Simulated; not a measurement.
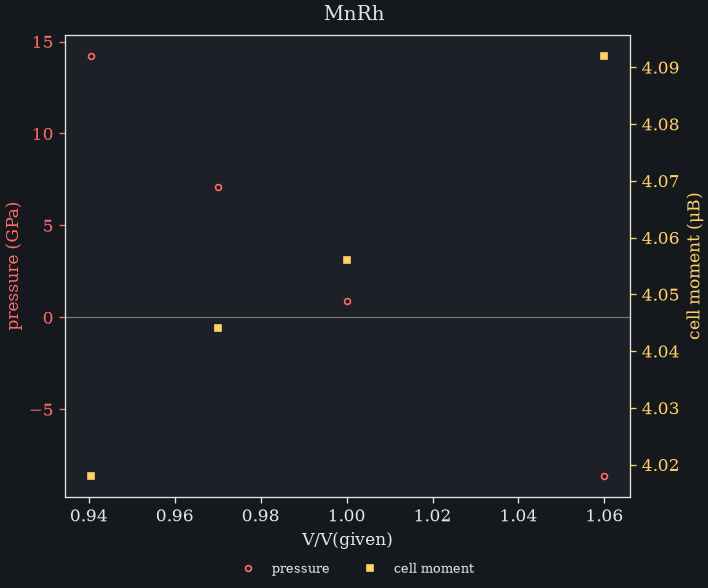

The plot gives the computed pressure and cell moment against V/V(given) for MnRh, space group Pm-3m (No. 221).

Cell as given: a = 3.027 Å, b = 3.027 Å, c = 3.027 Å, α = 90.00°, β = 90.00°, γ = 90.00°; 2 atoms.

Method: periodic Kohn-Sham DFT of a crystal at fixed atoms, scaled to the stated factor times the given cell; pressure positive in compression. Level: PBE, collinear spin. The state reached is ferromagnetic.

- method: frozen-core PAW
- relativity: scalar
- k mesh: 11×11×11
- occupations: Fermi–Dirac
- smearing width: 0.05 eV
- wave cutoff: 420 eV
- PAW set: soft_2

V(given) is 13.87 Å³/atom.

The point at V/V(given) 1.030 is left out of the plot. What does the calculation give there?

```json
{"V/V(given)": "1.030", "pressure (GPa)": "-4.3", "cell moment (μB)": "4.070"}
```

Limits of the calculation: the moment on Mn can depend on the start.

Cost: 5 timed runs behind this (inputs of 2 atoms) needed 4 to 18 s of wall time each (median 5.4 s), on one thread of AMD EPYC 9R45 (Zen 5). The hosts were shared, so the times are rough. The program was a development build.
